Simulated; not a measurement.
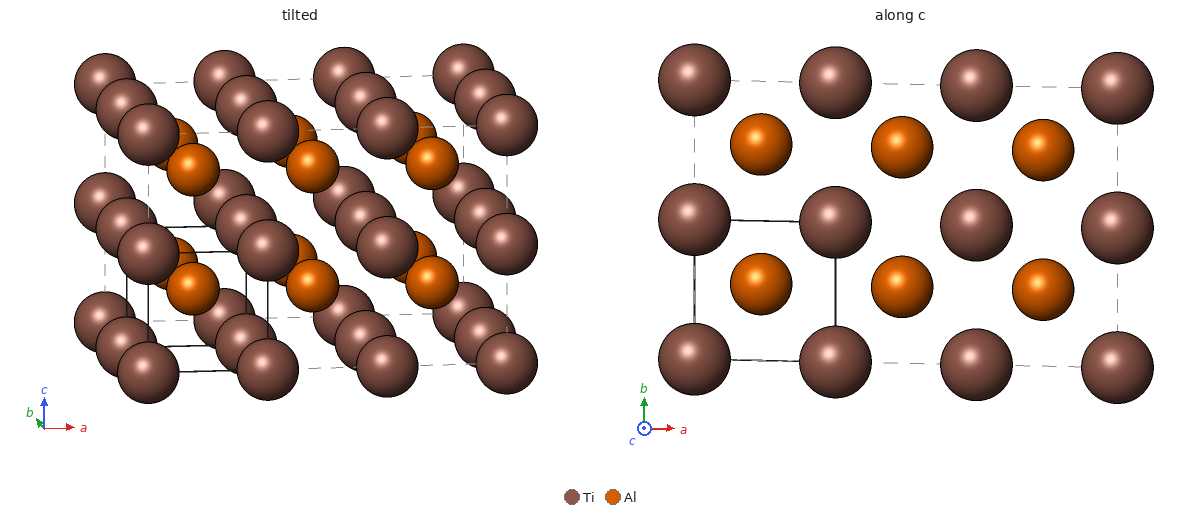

Figure: spheres-only view slightly off an axis and along the c axis. A block of 3×2×2 cells is shown, with one unit cell in solid outline.

TiAl, a = 3.22 Å, b = 3.18 Å, c = 3.24 Å, α = 90.24°, β = 90.46°, γ = 91.14°.

Run with DFT PBEsol, scalar-relativistic, plane waves, PAW and these settings: 420 eV cutoff, k-grid 12×12×12, Gaussian smearing of 0.1 eV, no spin polarisation.

### What does the calculation say: metal or gapped?

A metal: bands cross the Fermi level.

### How far is the cell from zero pressure?

The computed pressure is -2.3 GPa (stretched: it would shrink). The stress isn't hydrostatic: its largest component is 3.2 GPa in size.

The model was built from a structure listed in the Materials Project. The cell was then strained or its atoms displaced on purpose. A calculation with the program used it as input.

At this level of theory the cell isn't at rest (force components up to 1.5 eV/Å), so its distances can differ from those at equilibrium, the more so the softer the solid.

Run time: the PBEsol single point behind this (2 atoms in its input) needed 33 s (wall time) on one thread (processor not recorded). The program was a development build.
